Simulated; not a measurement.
Input

```
crystal:
  lattice:
    - [3.4074946551, 0.0, 0.0]
    - [0.0, 5.8169646834, 0.0]
    - [0.0, 2.9084823417, 1.6792130629]
  atoms:
    - { symbol: Hf, position: [0.0, 0.0, 0.0] }
    - { symbol: S, position: [0.5, 0.3333333333, 0.0] }
basis:
  ecutwfc: 420
kpoints:
  mp_grid: { grid: [10, 6, 20] }
hamiltonian:
  xc: pbesol
scf:
  occupations: { method: gaussian, width: 0.1 }
output:
  forces: true
  stress: true
  eigenvalues: true
  write_density: true
  write_potential: true
  elf: true
  volumetric_format: npy
```

Launched as:

```sh
dft run input.yaml --threads 1 --pin off --max-ram 2560MiB --backend cpu --events-out ev --progress --plain --runs-dir out
```

Below, planes, directions and counts refer to the conventional cell (a = 3.36 Å, b = 3.36 Å, c = 3.41 Å, α = 90.00°, β = 90.00°, γ = 120.00°).

Space group P-6m2; a cell that goes back to a database of computed crystals (as listed there, or changed since), not necessarily the ambient phase.

These are results of an electronic-structure code, DFT PBEsol, scalar-relativistic, plane waves, PAW, not measurements.

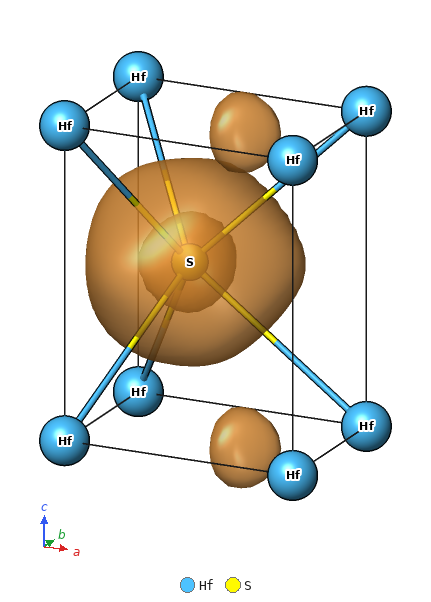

HfS. Isosurface of the electron localisation function at 0.65 (orange), seen slightly off an axis. Core shells and regions of very low density are left out. Sticks mark near contacts.

In a PAW calculation such maps are meaningful between the atoms, not at the nuclei.

Question: Where are the electrons localised?

Answer: The ELF exceeds this value in one region wrapped around S (its valence shell) and one pocket between the atoms, centred on no nucleus (multi-centre or interstitial), counted in one cell of 2 atoms. Any copies at cell faces, edges or corners count once. Profiles from the grid: Hf–S (2.58 Å): the ELF peaks at about 0.85 in the valence shell of S, 0.8 Å from its nucleus, and is about 0.30 at the midpoint; no localised pair shows between them.

Question: Does the calculation make it a metal, or give it a gap?

Answer: It is gapless in this calculation (a metal or semimetal).

The PBEsol single point behind this (2 atoms in its input) took 17 s (wall time) on one thread of Intel Xeon 6975P-C (Granite Rapids), with a peak memory of 0.57 GiB. The host was shared with other jobs. The program was a development build.
